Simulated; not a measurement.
System: SiC, space group F-43m (No. 216).

Starting cell:
```xyz
8
Lattice="4.3563 0.0000 0.0000 0.0000 -4.3563 0.0000 0.0000 0.0000 -4.3563" Properties=species:S:1:pos:R:3 pbc="T T T"
Si    0.0000    0.0000    0.0000
Si    2.1781   -2.1781    0.0000
Si    2.1781    0.0000   -2.1781
Si    0.0000   -2.1781   -2.1781
C     3.2672   -3.2672   -3.2672
C     1.0891   -1.0891   -3.2672
C     1.0891   -3.2672   -1.0891
C     3.2672   -1.0891   -1.0891
```

Method: one atom of a crystal moved along a line, all else fixed, by plane-wave density functional theory with PAW datasets, free energies less that of the undisturbed cell; scalar-relativistic. Level: r2SCAN, no spin polarisation.

- wave cutoff: 500 eV
- k mesh: 6×6×6
- occupations: Gaussian
- smearing width: 0.05 eV
- k shift: (0, 0, 0) (mesh steps)
- start: relaxed
- moved atom: 1
- direction: (−0.5774, 0.5774, 0.5774) (Cartesian unit vector)

Describe the result: the energy change against displacement. The displacement takes the values −0.20, −0.16, −0.12, −0.08, −0.04, 0.00, 0.08, 0.12, 0.16, 0.20 Å.

The energy rises on both sides of the starting structure, which is therefore a minimum along this path. The energy change is 0.4487 eV/cell at displacement −0.20 Å and 0.6359 eV/cell at 0.20 Å; the lowest computed point is at displacement 0.00 Å (0.0000 eV/cell). The harmonic force constant k (E = k x²/2 near the start) is 26.4 eV/Å².

| displacement (Å) | energy change (eV/cell) |
| --- | --- |
| −0.20 | 0.4487 |
| −0.16 | 0.2962 |
| −0.12 | 0.1720 |
| −0.08 | 0.0789 |
| −0.04 | 0.0204 |
| 0.00 | 0.0000 |
| 0.08 | 0.0905 |
| 0.12 | 0.2115 |
| 0.16 | 0.3908 |
| 0.20 | 0.6359 |

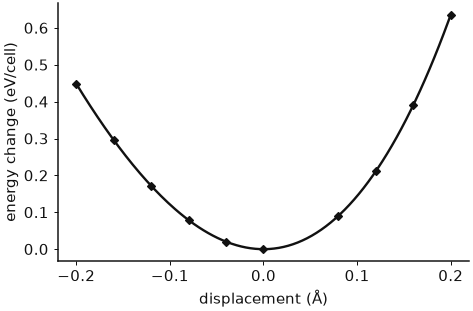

Cost: 10 of the runs behind this (r2SCAN single point; inputs of 8 atoms) needed 10 to 19 s of wall time each (median 16 s), on one thread of Intel Xeon Platinum 8259CL (Skylake/Cascade Lake). Launch command: `dft run input.yaml --threads 1 --pin off --max-ram 2560MiB --backend cpu --events-out ev --progress --plain --runs-dir out`. The hosts were shared with other jobs. The program was a development build.
